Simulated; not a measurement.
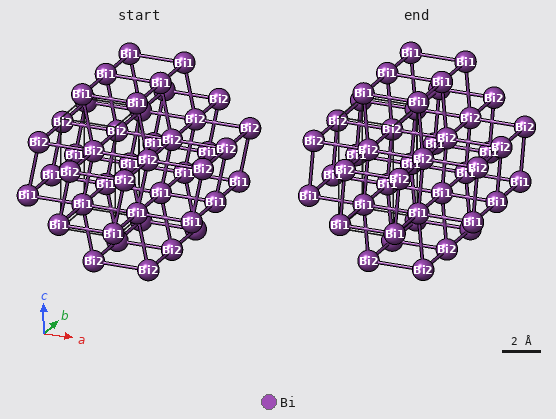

The structure of solid Bi (set up in P2/m) before (left) and after (right) a relaxation, at one scale.

The picture is a ball-and-stick view of the cell of the calculation, repeated 2 × 2 × 1 with one cell outlined, seen from a free direction.

Case: biaxial strain in the a-b plane of -1.5 %; c and atoms relaxed.

Theory: DFT PBEsol, scalar-relativistic, plane waves, PAW.

Input
```yaml
crystal:
  lattice:
    - [3.199453656, 0.0, 0.0]
    - [0.0, 3.1816740335, 0.0]
    - [-0.0138722073, 0.0, 6.3669263673]
  atoms:
    - { symbol: Bi, position: [0.398329219, 0.0, 0.2500193838] }
    - { symbol: Bi, position: [0.601670781, 0.0, 0.7499806162] }
basis:
  ecutwfc: 420
kpoints:
  mp_grid: { grid: [14, 14, 8] }
hamiltonian:
  xc: pbesol
scf:
  occupations: { method: gaussian, width: 0.1 }
output:
  forces: true
  stress: true
  eigenvalues: true
relax:
  adjacent_minimum: "off"
  f_tol: 0.008
  max_steps: 40
  cell: { stress_tol: 0.015, fix: [a, b, gamma] }
```

Describe what moved and what it gained.

The run was cut off at its time limit before the relaxation converged, so the last structure is only a point on the way. The energy falls by 1.7 meV per atom in 4 accepted moves (5 points after the start). Largest force component: 0.032 eV/Å at the start, 0.0015 eV/Å at the end. Pressure: 1.24 GPa at the start and 1.05 GPa at the end. The line search rejected the trial step at point 4 of the run, counted from 0. The largest moves relative to the cell, 0.19 Å, are those of Bi1 and Bi2. Bi1 goes along +a. Cell: a unchanged at 3.199 Å, b unchanged at 3.182 Å, c 6.367 → 6.434 Å (+1.0 %), β 90.1° → 90.0°. Volume +1.0 %. Near-neighbour distances that change, for instance: Bi1–Bi2 3.251 → 3.229 Å. Among the angles between lasting bonds that change: Bi2–Bi1–Bi2 156.9° → 170.0°, Bi1–Bi1–Bi2 78.3° → 85.0°, Bi1–Bi1–Bi2 101.7° → 95.0°. The space group (tolerance 0.01 Å) goes from P2/m (No. 10) to Pmma (No. 51).

The PBEsol cell relaxation behind this (2 atoms in its input) was stopped at its time limit after 5.4 min of wall time on one thread (processor not recorded). The program was a development build.
